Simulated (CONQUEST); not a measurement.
**Energy of Pb along an even scaling of the cell**

System: Pb (2 atoms in the cell).
Method: Kohn-Sham DFT of a periodic cell, PBEsol, PseudoDojo NC PBEsol, no spin polarisation (CONQUEST 1.3).

The 7 runs differ only in the geometry, by an even scaling of the cell at fixed fractional positions. The structure derives from an entry of the Crystallography Open Database.

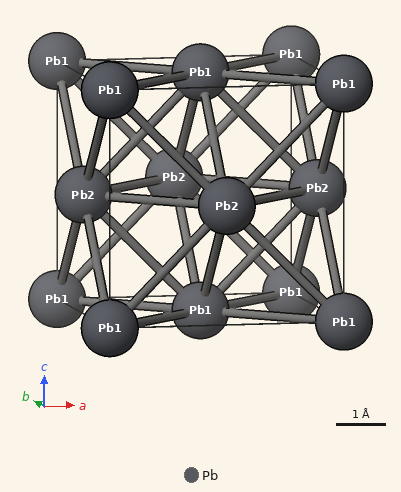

Figure 1. The structure of run 4 (ball-and-stick view of the cell 2 times as large as that of the calculation, set on its symmetry axes, seen slightly off an axis; atoms are numbered from 1 in the order of the input).

### Input of run 4
```
IO.Title Pb
IO.Coordinates coords.dat
IO.FractionalAtomicCoords T
IO.Iprint 2
IO.Iprint_init 1
General.NumberOfSpecies 1
General.PseudopotentialType hamann
AtomMove.TypeOfRun static
AtomMove.FullStress T
Grid.PointsAlongX 36
Grid.PointsAlongY 36
Grid.PointsAlongZ 48
DM.SolutionMethod diagon
Diag.MPMesh T
Diag.GammaCentred T
Diag.MPMeshX 8
Diag.MPMeshY 8
Diag.MPMeshZ 6
Diag.kT 0.00183747
minE.SCTolerance 1e-6
SC.MaxIters 100
IO.AtomChargeOutput T
%block ChemicalSpeciesLabel
1 207.200 Pb
%endblock
```

Command:
```bash
Conquest
```

Lattice vectors (Å) and fractional positions of run 4:
```
   3.500207    0.000000    0.000000
   0.000000    3.500207    0.000000
   0.000000    0.000000    4.950040
Pb  0.000000  0.000000  0.000000
Pb  0.500000  0.500000  0.500000
```

Run 5 has the same physical settings and fractional positions; its lattice vectors (Å) are:
```
   3.523388    0.000000    0.000000
   0.000000    3.523388    0.000000
   0.000000    0.000000    4.982823
```

### Results, with one run withheld

| run | volume per atom (Å³) | free energy per atom, from the lowest run given (meV) | pressure (GPa) |
| --- | --- | --- | --- |
| 1 | 28.503 | 19.02 | 3.69 |
| 2 | 29.110 | 7.97 | 2.16 |
| 3 | 29.716 | 1.87 | 0.94 |
| 4 | 30.323 | 0.00 | 0.16 |
| 5 | 30.929 | ? | ? |
| 6 | 31.535 | 3.85 | −1.35 |
| 7 | 32.142 | 10.82 | −2.23 |

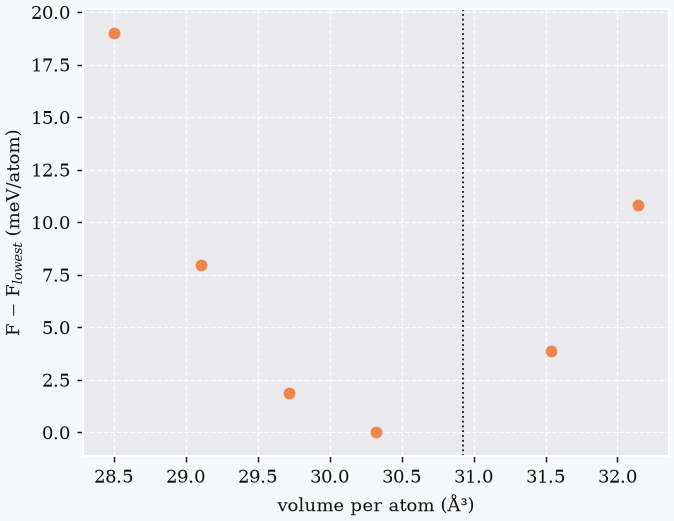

Figure 2. Free energy per atom of the runs given; the dotted line marks run 5.

Estimate the energy of run 5 from the others.

A cubic polynomial in V^(−2/3) (the Birch–Murnaghan form), fitted to the 6 runs given, misses them by at most 0.46 meV per atom. With x = V^(−2/3) − 0.10317 Å⁻², it reads F = −0.201 + 1087.7 x + 8.8969e+05 x² + 8.0168e+06 x³ (meV per atom). At run 5 it gives 0.44 meV per atom, and the run itself gives 0.15. The slope of the fit gives a pressure −dF/dV of −0.64 GPa there, and the run prints −0.51 GPa. The two needn't agree exactly: the fit is approximate, and the printed stress carries an error of its own. The fit has its minimum at 30.449 Å³ per atom, where V d²F/dV² gives 43 GPa: the bulk modulus at this level, since symmetry fixes the shape and the positions.

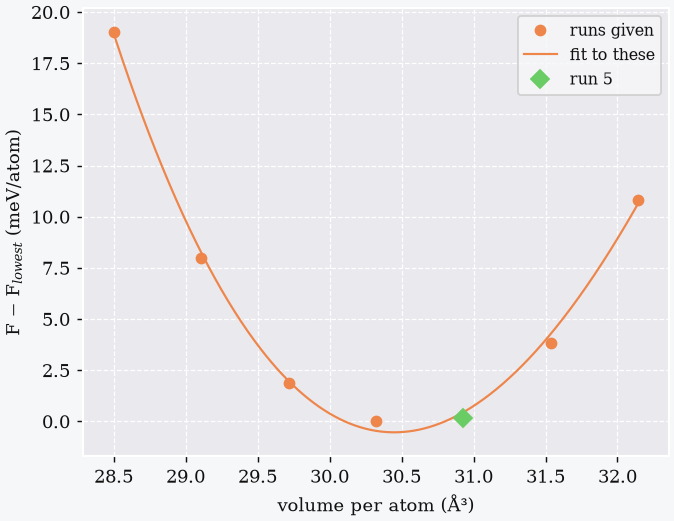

Figure 3. The fit and the withheld run.

### Some lines of the output (run 5)
```
[...]
          DFT Total Energy                 :      -140.511068467469670 Ha
          Free Energy (E-TS)               :      -140.514660758887914 Ha
          DFT Total Energy                 :      -140.513909952018793 Ha
          Free Energy (E-TS)               :      -140.514438270963609 Ha
          DFT Total Energy                 :      -140.514029827879369 Ha
          Free Energy (E-TS)               :      -140.514435927513233 Ha
          DFT Total Energy                 :      -140.514030136647335 Ha
          Free Energy (E-TS)               :      -140.514435933886006 Ha
          DFT Total Energy                 :      -140.514030195501192 Ha
          Free Energy (E-TS)               :      -140.514436058474274 Ha
          DFT Total Energy                 :      -140.514030314042202 Ha
      | Free Energy as E-TS      =      -140.514436058474274 Ha
      |* DFT total energy        =      -140.514030314042202 Ha
    force: Average pressure:     -0.50939229 GPa
```

Notes: Spin–orbit coupling is left out, which matters for Pb. With a small basis of atomic orbitals these values can differ much from converged plane-wave results.

Time and hardware: 7 timed runs behind this (PBEsol equation of state) took 23 to 26 s of wall time each (median 24 s), on one thread of Intel Xeon 6975P-C (Granite Rapids). The hosts were shared with other jobs, which can slow a run.
